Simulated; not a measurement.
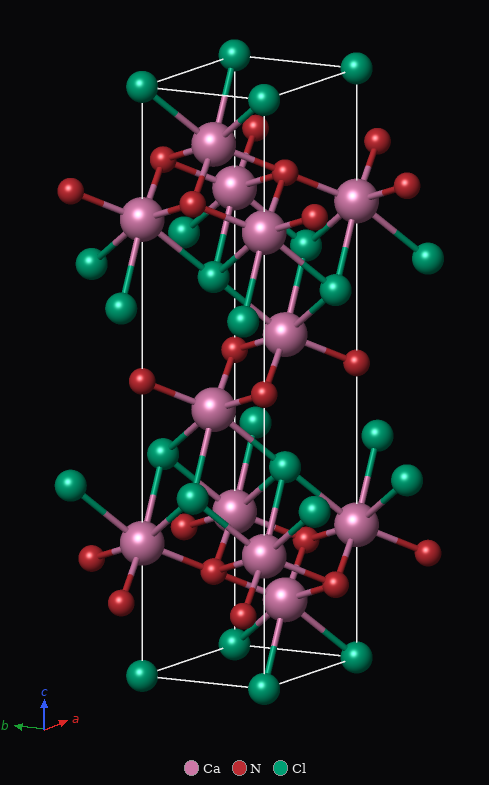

The crystal in a ball-and-stick representation, seen from a general direction. The conventional unit cell is drawn as a box. A few atoms beyond the faces are included.

Ca$_{2}$NCl, space group R-3m (No. 166), a = 3.85 Å, b = 3.85 Å, c = 19.09 Å, α = 90.00°, β = 90.00°, γ = 120.00°.

Electronic-structure method: DFT PBEsol, scalar-relativistic, plane waves, PAW. Parameters: a kinetic-energy cutoff of 420 eV, k-points about 0.21 Å⁻¹ apart, Gaussian smearing of 0.02 eV, no spin polarisation.

Classify it as metallic or gapped, with the value.

A semiconductor at this level, with a gap of 2.37 eV on the k-mesh (the true edges may lie between mesh points, so the gap can be somewhat smaller).

Which way would the volume go on relaxing?

The computed pressure is -4.8 GPa (stretched: it would shrink). The stress isn't hydrostatic: its largest component is 7.6 GPa in size.

The structure was taken from a structure listed in the Materials Project, with elements exchanged, so it need not be a known form of the compound. The cell was then strained or its atoms displaced on purpose. It went into a calculation with the program.

At this level of theory the cell isn't at rest (stretched, at -5 GPa and force components up to 0.8 eV/Å), so its distances can differ from those at equilibrium, the more so the softer the solid.

Time and hardware: the PBEsol single point behind this (4 atoms in its input) took 21 s of wall time on one thread (processor not recorded). Command: `dft run input.yaml --threads 1 --pin off --max-ram 1331MiB --backend cpu --events-out ev --progress --plain --runs-dir out`. The program was a development build.
